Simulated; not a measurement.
Start from this file.

```yaml
crystal:
  lattice:
    - [3.76072, 0.00000, 0.00000]
    - [0.00000, 4.86331, 0.00000]
    - [0.00000, 0.00000, 26.94191]
  atoms:
    - { symbol: Se, position: [0.00000, 0.26068, 0.27838] }
    - { symbol: Pt, position: [0.50000, 0.00000, 0.31867] }
    - { symbol: Se, position: [0.00000, 0.73932, 0.35897] }
    - { symbol: Se, position: [0.50000, 0.26068, 0.39926] }
    - { symbol: Pt, position: [0.00000, 0.00000, 0.43956] }
    - { symbol: Se, position: [0.50000, 0.73932, 0.47985] }
    - { symbol: Se, position: [0.00000, 0.26068, 0.52015] }
    - { symbol: Pt, position: [0.50000, 0.00000, 0.56044] }
    - { symbol: Se, position: [0.00000, 0.73932, 0.60074] }
    - { symbol: Se, position: [0.50000, 0.26068, 0.64103] }
    - { symbol: Pt, position: [0.00000, 0.00000, 0.68133] }
    - { symbol: Se, position: [0.50000, 0.73932, 0.72162] }
```

> What does this file describe?

The stoichiometry is PtSe₂. The cell has 12 atoms, namely 4 Pt, 8 Se. Pt takes two kinds of site: two a cell with five Se in a distorted square pyramidal arrangement at 2.51 Å; two a cell with six Se in a distorted octahedral arrangement at 2.51 Å. Within bonding distance, the neighbour counts come to Se 2 to 3 (mean 2.8). The bonds build PtSe2 chains along [100].

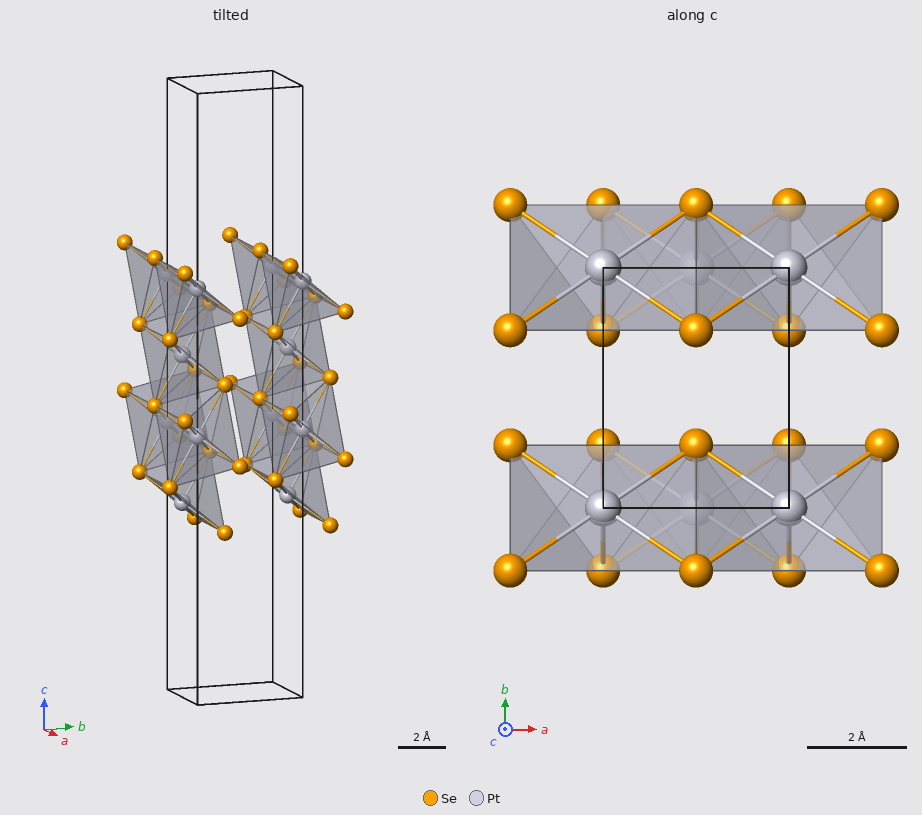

Shown here is a polyhedral view of the crystal, taken slightly off an axis and along the c axis. Thin lines show the simulation cell, with boundary atoms drawn in all their periodic places. Some atoms of the next cells are drawn as well. Colours: platinum light grey, selenium orange.

Origin of the cell: a structure based on an entry of the Crystallography Open Database, from which, or from its relaxed cell, a slab was cut. Earlier steps of the study may have refined or changed the cell and positions. A calculation with the program used it as input.

At this level of theory the cell isn't at rest (force components up to 0.8 eV/Å), so its distances can differ from those at equilibrium, the more so the softer the solid.

The PBEsol single point behind this (12 atoms in its input) took 91 s on one thread of AMD EPYC 7R43 (Zen 3), with a peak memory of 1.2 GiB. The command was `dft run input.yaml --threads 1 --pin off --max-ram 2560MiB --backend cpu --events-out ev --progress --plain --runs-dir out`. The host was shared, so the time is rough. The program was a development build.
